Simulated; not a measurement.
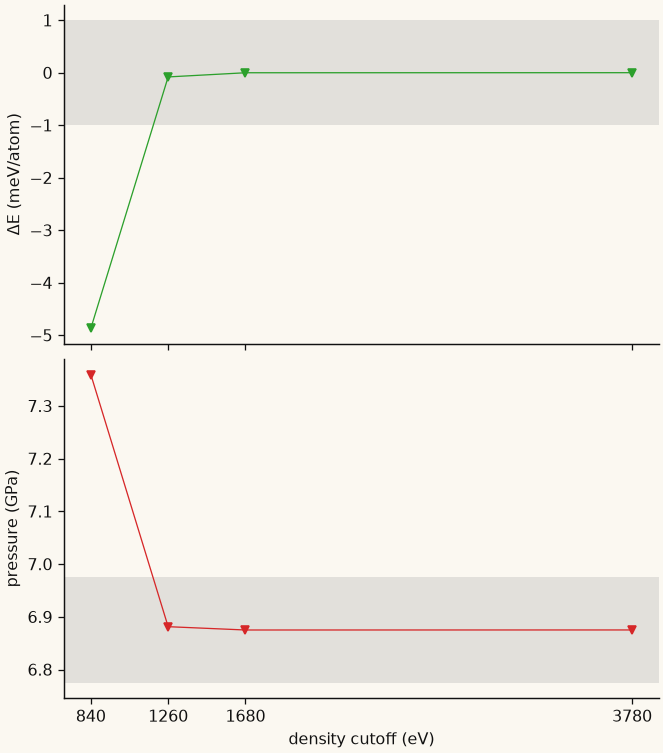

Convergence test: the density cutoff is varied and all else is held.
The run: Al$_{3}$Ni$_{5}$ (Cmmm, 8 atoms in the cell), by DFT PBE, scalar-relativistic, plane waves, PAW; cutoff 420 eV, 8×8×10 k-mesh, Gaussian smearing of 0.1 eV, no spin polarisation.
ΔE is the free energy less its value at the largest setting, 3780 eV.
Dashed lines or grey bands mark the tolerance: 1 meV/atom and 0.1 GPa.

From which setting is the free energy converged to 1 meV/atom?

Answer. The free energy is within 1 meV/atom of the largest setting's value from 1260 eV on. It is off by −4.9 meV/atom at 840 eV.

How does the pressure behave (tolerance 0.1 GPa)?

Answer. The pressure is within 0.1 GPa of the largest setting's value from 1260 eV on. It is 7.36 GPa at 840 eV and 6.88 GPa at 3780 eV.

Run times: 4 timed runs behind this (PBE single point; inputs of 8 atoms) needed 42 to 54 s of wall time each, on 2 threads of Intel Xeon at 2.5 GHz (Skylake/Cascade Lake). The hosts were shared with other jobs. The program was a development build.
